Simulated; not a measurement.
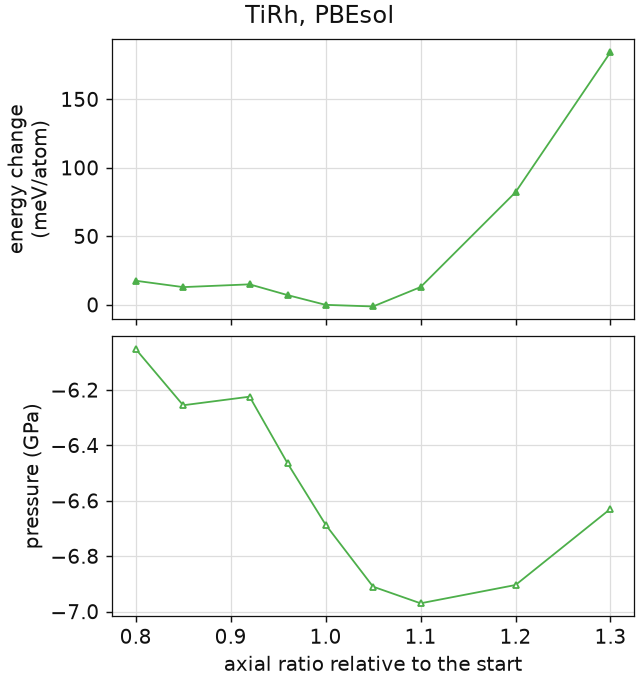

The picture above shows the energy change and pressure against relative axial ratio for TiRh, space group P4/mmm (No. 123).

Starting cell:
```xyz
2
Lattice="2.9880 0.0000 0.0000 0.0000 2.9880 0.0000 0.0000 0.0000 3.3500" Properties=species:S:1:pos:R:3 pbc="T T T"
Ti    1.4940    1.4940    1.6750
Rh    0.0000    0.0000    0.0000
```

Computed with an electronic-structure code: deformation of a crystal at fixed volume, lengths along the axis scaled against those across it, fractional coordinates fixed, by plane-wave density functional theory with PAW datasets, free energies less that of the undisturbed cell, pressure positive in compression; scalar-relativistic. Level: PBEsol, no spin polarisation.

- wave cutoff: 420 eV
- k mesh: 18×18×16
- occupations: Gaussian
- smearing width: 0.15 eV
- k shift: (0, 0, 0) (mesh steps)
- start: as given
- path: tetragonal
- axis direction: (0, 0, 1) (Cartesian unit vector)

Q: Where is the energy change lowest, and are there other minima?

A: The lowest computed point is at relative axial ratio 1.05 (−1 meV/atom); there is a further local minimum at 0.85 (13 meV/atom); the curve passes over a maximum at 0.92 (15 meV/atom).

Q: How does the pressure vary with relative axial ratio?

A: It goes from −6.052 GPa at relative axial ratio 0.80 to −6.629 GPa at 1.30, not monotonically, with a low of −6.970 GPa at 1.10.

Note: reference crystal is not relaxed; the atomic fractions, and in a volume scan the shape, are frozen while scaling, which makes layered, chain and framework solids too stiff.

Cost: 9 of the runs behind this (PBEsol single point; inputs of 2 atoms) needed 13 to 21 s of wall time each (median 18 s), on one thread of Arm Neoverse V1. Launch command: `dft run input.yaml --threads 1 --pin off --max-ram 2560MiB --backend cpu --events-out ev --progress --plain --runs-dir out`. The hosts were shared, and the program was a development build.
